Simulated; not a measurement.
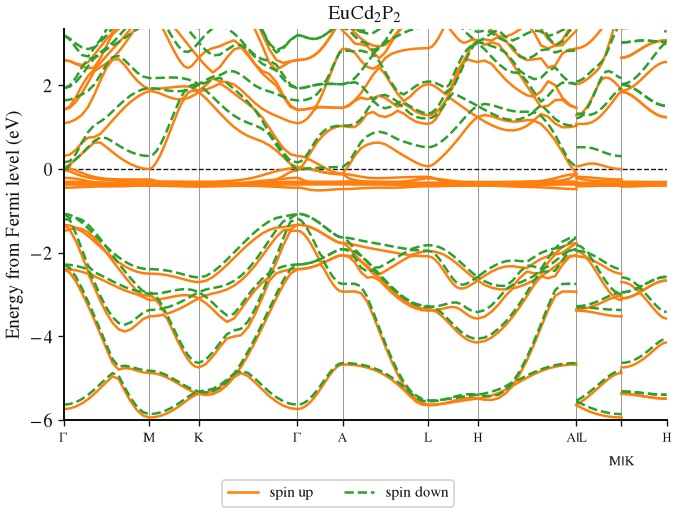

Band structure. Energies are counted from the Fermi level.

### Which Bravais lattice do the labels of the path belong to?

A hexagonal (primitive) lattice: the path Γ–M–K–Γ–A–L–H–A|L–M|K–H runs through the special points of its Brillouin zone.

Structure: EuCd2P2, space group P-3m1 (No. 164), 5 atoms in the cell; a = 4.340 Å, c = 7.133 Å (hexagonal axes).

Level of theory: revPBE, built-in PAW, collinear spin, ferromagnetic start, no spin-orbit coupling, 7×7×4 k mesh, 420 eV cutoff, Fermi-Dirac smearing of 0.05 eV.

### Is there a gap at the Fermi level?

A metal: bands cross the Fermi level along this path.

### Are there flat bands near the Fermi level?

5 bands within 1.5 eV of the Fermi level are narrower than 0.3 eV along the path; they lie between −0.5 and −0.2 eV and signal localised states.

### Which levels at H lie nearest to the Fermi level?

At H the nearest levels lie 0.31 eV below and 1.24 eV above the Fermi level.

The run ends ferromagnetic, with 6.98 μB a cell. A cell with one magnetic atom can't hold antiferromagnetic order, which such compounds often take. Without U or exact exchange the open f shell lies at the Fermi level, which spoils levels, moments and volumes. Spin-orbit coupling is left out, which matters for Eu. The PAW data sets were made with another functional. The cell is a database's computed one. Bands are joined in order of energy, so crossings between the computed points show as kinks or gaps.

Cost: the revPBE band structure behind this (5 atoms in its input) took 44 s on 2 threads of Intel Xeon Platinum 8259CL (Skylake/Cascade Lake), with a peak memory of 0.89 GiB. The command was `dft run input.yaml --threads 2 --pin off --max-ram 5632MiB --backend cpu --events-out ev --progress --plain --runs-dir out`. The host was shared with other jobs. The program was a development build.
